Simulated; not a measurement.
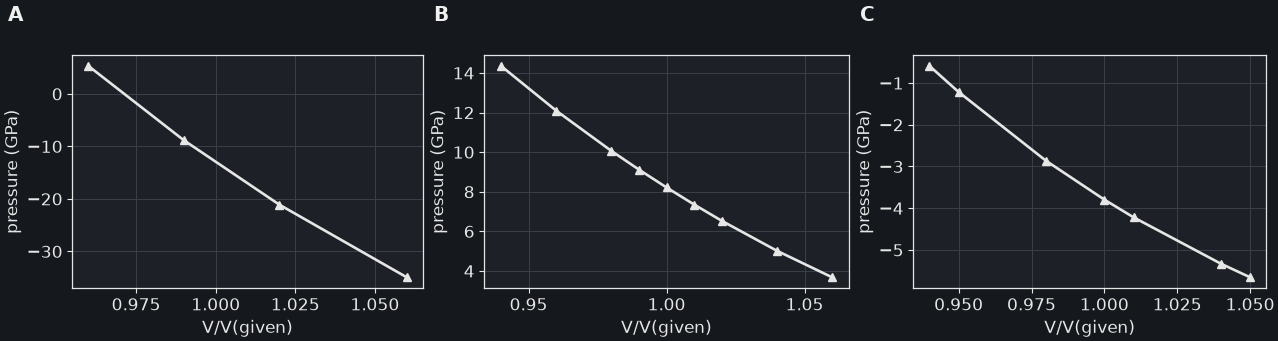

Each panel shows the pressure against V/V(given) for one of these solids: C, Fd-3m (No. 227), 5.7 Å³/atom; Ga, Cmcm (No. 63), 18.7 Å³/atom; InTe, Pm-3m (No. 221), 23.5 Å³/atom.

Computed with an electronic-structure code: periodic Kohn-Sham DFT of a crystal at fixed atoms, scaled to the stated factor times the given cell; pressure positive in compression, energy less spherical unpolarised free atoms. Level: LDA.

Match the panels to the solids.

Answer. A is C (pressure from −34.9 GPa to 5.3 GPa); B is InTe (pressure from 3.7 GPa to 14.4 GPa); C is Ga (pressure from −5.656 GPa to −0.590 GPa).

For C, limits of the calculation: PAW files made with PBE; cell far from its zero-pressure volume.

For Ga, limits of the calculation: no gap: field gradients move with the k mesh; the volumes run don't bracket the minimum of the energy, so any equilibrium value is extrapolated; the atomic fractions, and in a volume scan the shape, are frozen while scaling, which makes layered, chain and framework solids too stiff.

For InTe, limits of the calculation: no spin-orbit coupling on heavy atoms; the volumes run don't bracket the minimum of the energy, so any equilibrium value is extrapolated.

Time and hardware: 20 timed runs behind this (inputs of 2 atoms) took 1.6 to 66 s of wall time each (median 9.1 s), on one thread of Arm Neoverse V2 or Intel Xeon Platinum 8488C (Sapphire Rapids). Launch command: `dft run input.yaml --threads 1 --pin off --max-ram 3072MiB --backend cpu --events-out ev --progress --plain --runs-dir out`. The hosts were shared with other jobs. The program was a development build.
